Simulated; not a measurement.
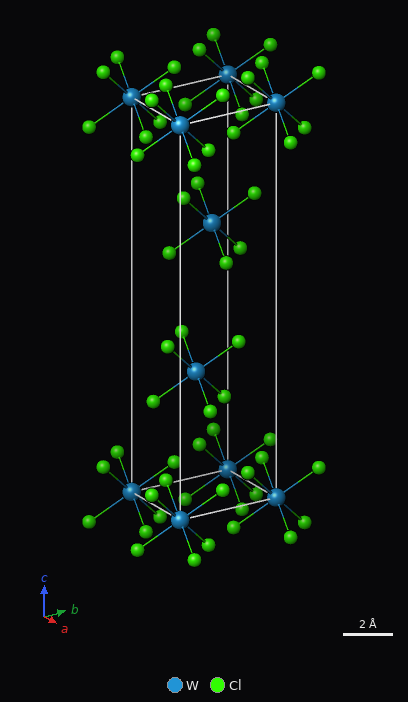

Figure 1. The structure as given in the input (ball-and-stick view of the cell 3 times as large as that of the calculation, set on its symmetry axes, seen slightly off an axis).

Geometry relaxation of WCl$_{6}$ (part 1 of 2)

System: WCl$_{6}$ (R-3, 7 atoms in the cell).
Method: DFT, r2SCAN, plane-wave PAW, default files, scalar-relativistic, no spin polarisation.

The structure derives from an entry of the Crystallography Open Database. It belongs to a series of runs on one base structure; here: functional r2SCAN, ions relaxed at fixed cell.

### Log
```
Warning: output.stress: scf.convergence.dr2_threshold = 1e-7 eV (the SCF's general default) is looser than the 7e-10 eV advised for a printed stress (1e-10 eV for each atom of the cell: 7). What an SCF threshold leaves in a stress goes as its square root, and in the free energy as the threshold itself, and one threshold admits the most on a small cell: of the crystals measured, under no hybrid functional and no lock of the moments, on runs that ended without the residual-converged pass, on stresses that held no estimate of that error, the worst erred by over 100 MPa in a component at 1e-7 eV an atom and by under 5 at 1e-10. Every solve of this run answers to scf.convergence.dr2_threshold, and the tensor of one is reported: a single SCF on the reported geometry and on this run's grids (its basis.xc_grid and basis.ecutrho_ratio typed), with scf.convergence.dr2_threshold at 7e-10 eV or tighter, prints it and tightens no other solve. Else set scf.convergence.dr2_threshold to 7e-10 eV or tighter. The threshold is an SCF's pass mark: one that does not reach it within its budget of iterations ends unconverged, or closes short of it on a stop that the run arms, and scf.convergence.dr2_threshold's page says what that costs each kind of run
W: output.efg is read without spin–orbit coupling, which moves field gradients at and beside such atoms by some per cent and up to a factor of two; PAW files take it under magnetization.noncollinear and magnetization.spin_orbit
Engine: dft, aarch64-unknown-linux-gnu
Pseudopotentials: kind: paw
Pseudopotential: W, paw, valence charge 14, recommended cutoff 500 eV (meta_gga), W.paw
Pseudopotential: Cl, paw, valence charge 7, recommended cutoff 500 eV (meta_gga), Cl.paw
Functional definition: r2SCAN
  parameter k0 = 0.174
  parameter k1 = 0.065
  parameter a1 = 4.9479
  exchange = r2scan_x(k0 = k0, k1 = k1, a1 = a1)
  correlation = r2scan_c
Crystal: 7 atoms, lattice volume = 178.466 Å³
Basis set: ecut = 500 eV, 4497 PW (Γ), exchange–correlation on 192×192×192 points (64 copies of the dense FFT grid, shifted against one another)
Bands: 35, of which v1, the nominal top of the filled ones, is band 28 counted from 1 (27 counted from 0)
Symmetry: 6 space group operations
Space group: R-3 (ITA 148), of the structure as read, at distance tolerance 5.6e-5 Å
k-points: 60 of 343
Non-local potential: W, projectors of the file, l = 0: 3, l = 1: 2, l = 2: 2, l = 3: 1
Non-local potential: Cl, projectors of the file, l = 0: 2, l = 1: 2, l = 2: 2
PAW form: soft (Blöchl's): semilocal exchange-correlation on the pseudo side does not see the compensation charge
PAW frozen core: W, regenerated for the run's functional (the file was generated under x = pbe(κ = 0.804, μ = 0.2195149727645171), c = pbe(β = 0.06672455060314922))
PAW frozen core: Cl, regenerated for the run's functional (the file was generated under x = pbe(κ = 0.804, μ = 0.2195149727645171), c = pbe(β = 0.06672455060314922))
PAW one-centre angular grid: W, 590 points (default); XC on 160 Gauss nodes
PAW one-centre angular grid: Cl, 302 points (default); XC on 160 Gauss nodes
Initial density: superposition of atomic densities (neutral atoms: chi_scale 0, normalization atom), corrected by the library's trained network
Initial wavefunctions: pseudopotential atomic-orbital guess
Functional: x = r2scan, c = r2scan; τ floored in thin density (d = 2e-4 eV/Å³)
SCF iter   1: F=—  HF=-16905.475197 eV  |F-HF|=—  |Δ(HF+E_count)|=         —  Δρ=5.91e-3  dr2=1.09e-1  dr2_τ=1.16e-1  ethr=1.77e-3  ⟨swp⟩=8.9  Hψ=10311  notcnv=0
preconditioner: auto → Resta (q_TF=auto, 2.249 Å⁻¹)  ε∞=4.2  [insulator: Δε(μ)=2.157 eV  Ē_g=10.761 eV  σ=0.010 eV  W_gap=1.00  n_scr=32 (ndim 8)  ℏωp=19.3 eV  f_vac=0.058  D(μ)=0.00/eV (n_scr^D=0)  ε∞_Penn≈4.2]
SCF iter   2: F=—  HF=-16905.506039 eV  |F-HF|=—  |Δ(HF+E_count)|=   3.08e-2  Δρ=3.29e-3  dr2=1.36e-2  dr2_τ=6.12e-3  ethr=1.95e-4  ⟨swp⟩=3.3  Hψ=4498  notcnv=0  defer=120
SCF iter   3: F=—  HF=-16905.504249 eV  |F-HF|=—  |Δ(HF+E_count)|=   1.79e-3  Δρ=1.71e-3  dr2=4.74e-3  dr2_τ=3.54e-4  ethr=2.44e-5  ⟨swp⟩=2.0  Hψ=3363  notcnv=0  defer=120
SCF iter   4: F=—  HF=-16905.504118 eV  |F-HF|=—  |Δ(HF+E_count)|=   1.31e-4  Δρ=2.37e-4  dr2=7.04e-5  dr2_τ=1.08e-5  ethr=8.47e-6  ⟨swp⟩=3.1  Hψ=3727  notcnv=0  defer=120
iter 5 did not close the SCF: its close was put off for the readings that it lacked (scf_convergence_deferred on its scf_iter line)
SCF iter   5: F=-16905.504159 eV  HF=-16905.504154 eV  |F-HF|=4.63e-6  |Δ(HF+E_count)|=   3.64e-5  Δρ=7.14e-5  dr2=9.86e-6  dr2_τ=1.48e-6  ethr=1.26e-7  ⟨swp⟩=3.0  Hψ=3840  notcnv=0  defer=120
SCF iter   6: F=-16905.504161 eV  HF=-16905.504161 eV  |F-HF|=4.18e-7  |Δ(HF+E_count)|=   6.48e-6  Δρ=1.58e-5  dr2=5.49e-7  dr2_τ=3.28e-8  ethr=1.76e-8  ⟨swp⟩=2.0  Hψ=7453  notcnv=0
SCF 1 converged in 6 iterations: F = -16905.504161 eV  dr2 = 5.49e-7
  greatest PAW one-centre occupation: 0.999 electrons in one spin orbital (limit 2), on the W atom at site 0 (counted from 0), in its partial waves of l = 0
relax step   1: F+E_penalty+E_count = -16905.50416121 eV  Δ(F+E_penalty+E_count) = +0.000e0 eV  max|allowed force component| = 1.301e0 eV/Å  Δτ_max = 0.0000 Å  (6 SCF iters, dr2 threshold 1.00e-5 eV, accepted)
Initial density: handed on by an earlier stage of this run
Initial wavefunctions: those handed on with the density
iter 1 solved again at ethr=1.10e-3 eV; its pass at ethr=3.10e-3 eV (dr2=6.13e-1 eV) is discarded
SCF iter   1: F=—  HF=-16905.412983 eV  |F-HF|=—  |Δ(HF+E_count)|=         —  Δρ=1.10e-2  dr2=4.58e-1  dr2_τ=2.53e0  ethr=1.10e-3  ⟨swp⟩=1.0  Hψ=8931  notcnv=0  defer=120
preconditioner: auto → Resta (q_TF=auto, 2.249 Å⁻¹)  ε∞=4.6  [insulator: Δε(μ)=1.763 eV  Ē_g=10.176 eV  σ=0.010 eV  W_gap=1.00  n_scr=32 (ndim 8)  ℏωp=19.3 eV  f_vac=0.048  D(μ)=0.00/eV (n_scr^D=0)  ε∞_Penn≈4.6]
SCF iter   2: F=—  HF=-16905.469073 eV  |F-HF|=—  |Δ(HF+E_count)|=   5.61e-2  Δρ=6.74e-3  dr2=1.14e-1  dr2_τ=2.82e-2  ethr=8.18e-4  ⟨swp⟩=3.0  Hψ=4020  notcnv=0  defer=120
SCF iter   3: F=—  HF=-16905.456984 eV  |F-HF|=—  |Δ(HF+E_count)|=   1.21e-2  Δρ=3.37e-3  dr2=1.89e-2  dr2_τ=1.22e-3  ethr=2.03e-4  ⟨swp⟩=2.0  Hψ=2776  notcnv=0  defer=120
SCF iter   4: F=—  HF=-16905.455895 eV  |F-HF|=—  |Δ(HF+E_count)|=   1.09e-3  Δρ=9.45e-4  dr2=1.56e-3  dr2_τ=2.74e-4  ethr=3.37e-5  ⟨swp⟩=2.6  Hψ=3718  notcnv=0  defer=120
SCF iter   5: F=—  HF=-16905.456175 eV  |F-HF|=—  |Δ(HF+E_count)|=   2.79e-4  Δρ=4.17e-4  dr2=2.78e-4  dr2_τ=8.01e-6  ethr=2.79e-6  ⟨swp⟩=2.5  Hψ=3897  notcnv=0  defer=120
SCF iter   6: F=—  HF=-16905.456279 eV  |F-HF|=—  |Δ(HF+E_count)|=   1.05e-4  Δρ=6.07e-5  dr2=9.81e-6  dr2_τ=3.10e-7  ethr=4.97e-7  ⟨swp⟩=2.0  Hψ=3501  notcnv=0  defer=120
SCF iter   7: F=-16905.456287 eV  HF=-16905.456287 eV  |F-HF|=3.00e-8  |Δ(HF+E_count)|=   8.00e-6  Δρ=1.69e-5  dr2=7.85e-7  dr2_τ=3.74e-8  ethr=1.75e-8  ⟨swp⟩=3.2  Hψ=5670  notcnv=0
SCF 2 converged in 7 iterations: F = -16905.456287 eV  dr2 = 7.85e-7
relax step   2: F+E_penalty+E_count = -16905.45628744 eV  Δ(F+E_penalty+E_count) = +4.787e-2 eV  max|allowed force component| = 8.494e-1 eV/Å  Δτ_max = 0.1945 Å  (7 SCF iters, dr2 threshold 1.00e-4 eV, rejected (line search))
iter 1 solved again at ethr=1.48e-4 eV; its pass at ethr=3.10e-3 eV (dr2=8.27e-2 eV) is discarded
SCF iter   1: F=—  HF=-16905.636597 eV  |F-HF|=—  |Δ(HF+E_count)|=         —  Δρ=5.99e-3  dr2=1.03e-1  dr2_τ=1.02e0  ethr=1.48e-4  ⟨swp⟩=1.1  Hψ=7924  notcnv=0  defer=120
eigensolver tolerance schedule calibrated: the retry pair's looser diagonalisation under-reported the residual by θ = 0.20 (0.15/decade); ethr = c·dr2/N_el runs at the constant in force after the calibration composes with the one it found (an armed cap, an earlier calibration), c = 4.6e-2
preconditioner: auto → Resta (q_TF=auto, 2.249 Å⁻¹)  ε∞=4.5  [insulator: Δε(μ)=1.753 eV  Ē_g=10.301 eV  σ=0.010 eV  W_gap=1.00  n_scr=32 (ndim 8)  ℏωp=19.3 eV  f_vac=0.045  D(μ)=0.00/eV (n_scr^D=0)  ε∞_Penn≈4.5]
SCF iter   2: F=—  HF=-16905.772292 eV  |F-HF|=—  |Δ(HF+E_count)|=   1.36e-1  Δρ=3.78e-3  dr2=2.92e-2  dr2_τ=5.81e-3  ethr=8.37e-5  ⟨swp⟩=3.0  Hψ=4020  notcnv=0  defer=120
SCF iter   3: F=—  HF=-16905.769604 eV  |F-HF|=—  |Δ(HF+E_count)|=   2.69e-3  Δρ=2.03e-3  dr2=5.70e-3  dr2_τ=4.64e-4  ethr=2.38e-5  ⟨swp⟩=3.0  Hψ=3660  notcnv=0  defer=120
SCF iter   4: F=—  HF=-16905.769654 eV  |F-HF|=—  |Δ(HF+E_count)|=   4.93e-5  Δρ=5.26e-4  dr2=5.35e-4  dr2_τ=2.30e-5  ethr=4.64e-6  ⟨swp⟩=2.0  Hψ=3723  notcnv=0  defer=120
SCF iter   5: F=—  HF=-16905.769763 eV  |F-HF|=—  |Δ(HF+E_count)|=   1.09e-4  Δρ=1.68e-4  dr2=6.19e-5  dr2_τ=1.91e-6  ethr=4.36e-7  ⟨swp⟩=2.0  Hψ=3599  notcnv=0  defer=120
SCF iter   6: F=—  HF=-16905.769674 eV  |F-HF|=—  |Δ(HF+E_count)|=   8.87e-5  Δρ=2.88e-5  dr2=2.18e-6  dr2_τ=7.85e-8  ethr=5.04e-8  ⟨swp⟩=2.0  Hψ=3133  notcnv=0  defer=120
SCF iter   7: F=—  HF=-16905.769676 eV  |F-HF|=—  |Δ(HF+E_count)|=   2.06e-6  Δρ=6.40e-6  dr2=1.04e-7  dr2_τ=2.77e-9  ethr=1.77e-9  ⟨swp⟩=2.0  Hψ=3577  notcnv=0  defer=120
SCF iter   8: F=-16905.769677 eV  HF=-16905.769677 eV  |F-HF|=1.17e-9  |Δ(HF+E_count)|=   6.90e-8  Δρ=1.50e-6  dr2=6.07e-9  dr2_τ=3.54e-10  ethr=8.14e-11  ⟨swp⟩=4.2  Hψ=7117  notcnv=0
SCF 3 converged in 8 iterations: F = -16905.769677 eV  dr2 = 6.07e-9
relax step   3: F+E_penalty+E_count = -16905.76967653 eV  Δ(F+E_penalty+E_count) = -2.655e-1 eV  max|allowed force component| = 2.798e-2 eV/Å  Δτ_max = 0.0769 Å  (8 SCF iters, accepted)
SCF iter   1: F=—  HF=-16905.769980 eV  |F-HF|=—  |Δ(HF+E_count)|=         —  Δρ=2.45e-4  dr2=9.18e-5  dr2_τ=1.81e-3  ethr=3.23e-6  ⟨swp⟩=3.1  Hψ=5180  notcnv=0  defer=120
preconditioner: auto → Resta (q_TF=auto, 2.249 Å⁻¹)  ε∞=4.4  [insulator: Δε(μ)=1.880 eV  Ē_g=10.384 eV  σ=0.010 eV  W_gap=1.00  n_scr=32 (ndim 8)  ℏωp=19.3 eV  f_vac=0.044  D(μ)=0.00/eV (n_scr^D=0)  ε∞_Penn≈4.4]
SCF iter   2: F=—  HF=-16905.770143 eV  |F-HF|=—  |Δ(HF+E_count)|=   1.63e-4  Δρ=1.45e-4  dr2=2.35e-5  dr2_τ=3.45e-6  ethr=1.64e-7  ⟨swp⟩=2.0  Hψ=4320  notcnv=0  defer=120
SCF iter   3: F=—  HF=-16905.770146 eV  |F-HF|=—  |Δ(HF+E_count)|=   2.89e-6  Δρ=7.60e-5  dr2=8.21e-6  dr2_τ=8.54e-7  ethr=4.19e-8  ⟨swp⟩=2.0  Hψ=3338  notcnv=0  defer=120
SCF iter   4: F=—  HF=-16905.770146 eV  |F-HF|=—  |Δ(HF+E_count)|=   6.42e-7  Δρ=1.57e-5  dr2=6.74e-7  dr2_τ=9.67e-8  ethr=1.47e-8  ⟨swp⟩=2.0  Hψ=3420  notcnv=0  defer=120
SCF iter   5: F=-16905.770147 eV  HF=-16905.770147 eV  |F-HF|=5.02e-8  |Δ(HF+E_count)|=   4.13e-7  Δρ=7.85e-6  dr2=8.68e-8  dr2_τ=2.52e-9  ethr=1.79e-10  ⟨swp⟩=3.9  Hψ=8937  notcnv=0
SCF 4 converged in 5 iterations: F = -16905.770147 eV  dr2 = 8.68e-8
relax step   4: F+E_penalty+E_count = -16905.77014692 eV  Δ(F+E_penalty+E_count) = -4.704e-4 eV  max|allowed force component| = 1.087e-2 eV/Å  Δτ_max = 0.0052 Å  (5 SCF iters, accepted)
NSCF: frozen V_eff on 60 k-points
the band table was solved once a step of the walk had ended and its energy, with any forces and stress, was formed, with the checks that follow a solve (11618 applications of the Hamiltonian). They found nothing against the state; the energy, forces and stress were not computed again (output.eigenvalues in the input reference)
iter 1 solved again at ethr=1.55e-10 eV; its pass at ethr=3.10e-3 eV (dr2=8.70e-8 eV) is discarded
SCF iter   1: F=—  HF=-16905.770147 eV  |F-HF|=—  |Δ(HF+E_count)|=         —  Δρ=7.85e-6  dr2=8.68e-8  dr2_τ=2.52e-9  ethr=1.55e-10  ⟨swp⟩=1.0  Hψ=7905  notcnv=0
preconditioner: auto → Resta (q_TF=auto, 2.249 Å⁻¹)  ε∞=4.4  [insulator: Δε(μ)=1.878 eV  Ē_g=10.377 eV  σ=0.010 eV  W_gap=1.00  n_scr=32 (ndim 8)  ℏωp=19.3 eV  f_vac=0.044  D(μ)=0.00/eV (n_scr^D=0)  ε∞_Penn≈4.4]
SCF iter   2: F=-16905.770147 eV  HF=-16905.770147 eV  |F-HF|=2.14e-8  |Δ(HF+E_count)|=   4.16e-8  Δρ=4.70e-6  dr2=3.76e-8  dr2_τ=9.60e-10  ethr=1.55e-10  ⟨swp⟩=4.0  Hψ=6004  notcnv=0
SCF 5 converged in 2 iterations: F = -16905.770147 eV  dr2 = 3.76e-8
```

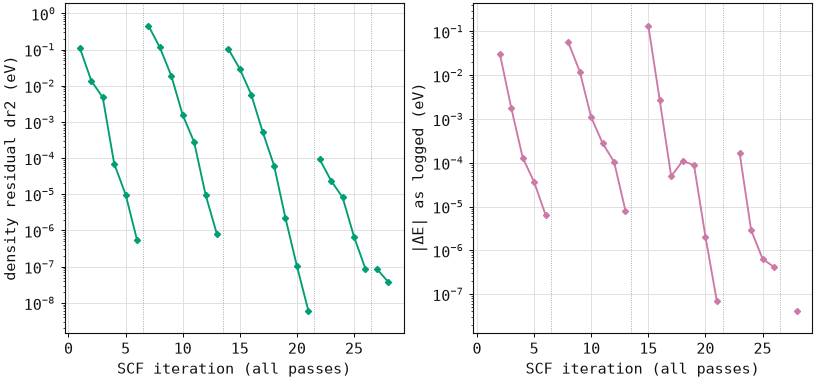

Figure 2. Convergence of the self-consistent field: density residual dr2 and size of the energy change against the SCF iteration. Dotted lines part the SCF passes that the log prints in full.

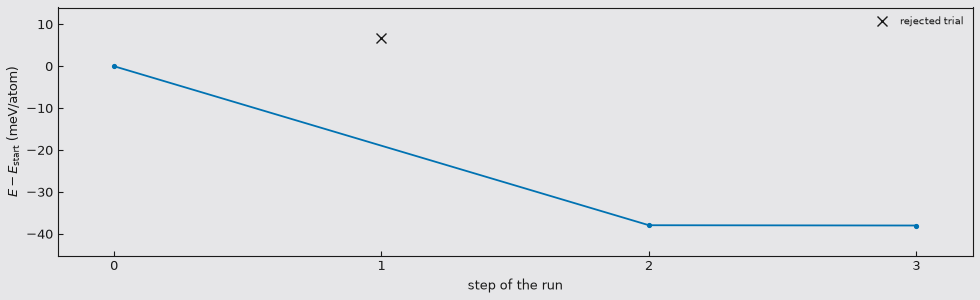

Figure 3. Progress of the relaxation, step by step (the first geometry is step 0 here and step 1 in the log).

Run time: the run behind this (7 atoms in its input) took 3.1 min of wall time on one thread of Arm Neoverse V2, with a peak memory of 1.2 GiB. The command was `dft run input.yaml --threads 1 --pin off --max-ram 3072MiB --backend cpu --events-out ev --progress --plain --runs-dir out`. The host was shared with other jobs. The program was a development build.
